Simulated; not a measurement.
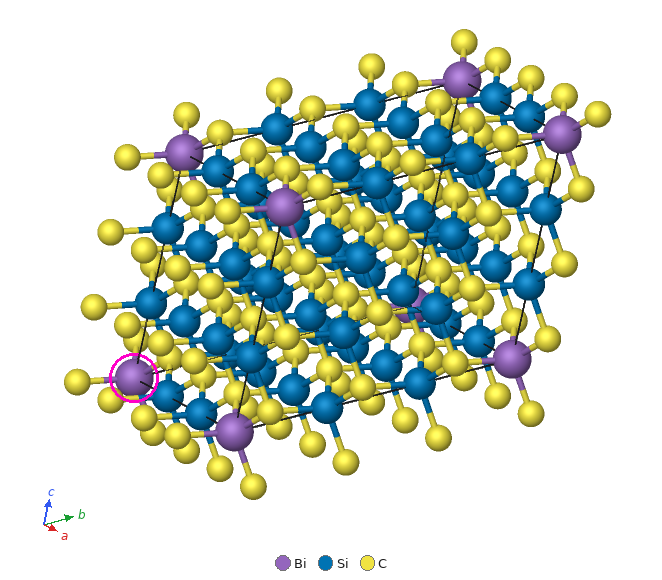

This ball-and-stick model is shown slightly off an axis. The lines enclose the simulation cell; boundary atoms appear with their images. Neighbours across the faces are drawn wherever a bond reaches them.

Cell dimensions are a = 9.24 Å, b = 9.24 Å, c = 9.24 Å, α = 60.00°, β = 60.00°, γ = 60.00°.

Sticks join Bi–C up to 2.91 Å, C–Si up to 2.17 Å (cut-off distances).

The composition is Si26BiC27.

**Identify the Bravais lattice.**

Face-centred cubic.

**What is the environment of the ringed atom?**

It is the only bismuth atom in the cell, bonded to four C in a tetrahedral arrangement at about 1.9 Å.

**How is Si coordinated?**

Four C in a tetrahedral arrangement at about 1.9 Å.

**What extended units do the bonds make?**

The bonds build a three-dimensional framework.

**State the coordination numbers.**

By the bonds in the drawing, the coordination numbers are C 4.

It goes back to a structure as deposited in the Crystallography Open Database, repeated into a supercell with a point defect put in. Earlier steps of the study may have refined or changed the cell and positions. A calculation with the program used it as input.

At this level of theory the cell isn't at rest (compressed, at 10 GPa and force components up to 4.7 eV/Å), so its distances can differ from those at equilibrium, the more so the softer the solid.

The run behind this (54 atoms in its input) needed 5.9 min on one thread of Arm Neoverse V1, with a peak memory of 1.4 GiB. Command: `dft run input.yaml --threads 1 --pin off --max-ram 3072MiB --backend cpu --events-out ev --progress --plain --runs-dir out`. The host was shared, so the time is rough. The program was a development build.
